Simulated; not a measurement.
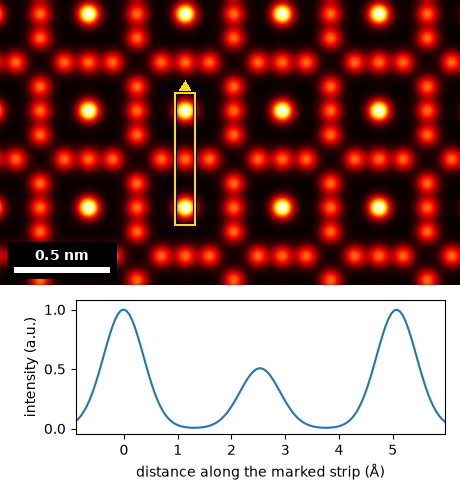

Z-contrast image of W (Pm-3n, No. 223) along [001]. Simulated incoherent Z contrast: every atom adds Z^1.6 spread by a probe of 0.87 Å full width; channelling and multiple scattering are left out. The probe carries 25 % of its weight in a tail 2.5 times as wide. Structure: the end point of a relaxation with DFT, PBE, plane waves (420 eV) with PAW, scalar-relativistic.

```yaml
crystal:
  lattice:
    - [5.07835, 0.00000, 0.00000]
    - [0.00000, 5.07835, 0.00000]
    - [0.00000, 0.00000, 5.07835]
  atoms:
    - { symbol: W, position: [0.00000, 0.00000, 0.00000] }
    - { symbol: W, position: [0.50000, 0.50000, 0.50000] }
    - { symbol: W, position: [0.00000, 0.50000, 0.25000] }
    - { symbol: W, position: [0.00000, 0.50000, 0.75000] }
    - { symbol: W, position: [0.25000, 0.00000, 0.50000] }
    - { symbol: W, position: [0.75000, 0.00000, 0.50000] }
    - { symbol: W, position: [0.50000, 0.75000, 0.00000] }
    - { symbol: W, position: [0.50000, 0.25000, 0.00000] }
```

The curve is the intensity along the marked strip, in the direction of its arrowhead, with zero distance at the first column. Brightness is counted from the darkest point of the image.

### List the columns that the line crosses, with their positions.

```csv
position (Å),atoms per repeat along the beam,height (% of the highest)
0.0,2 W,100
2.5,1 W,50
5.1,2 W,100
```

Run time: the PBE relaxation behind this (8 atoms in its input) took 18 s on 2 threads (processor not recorded). The program was a development build.
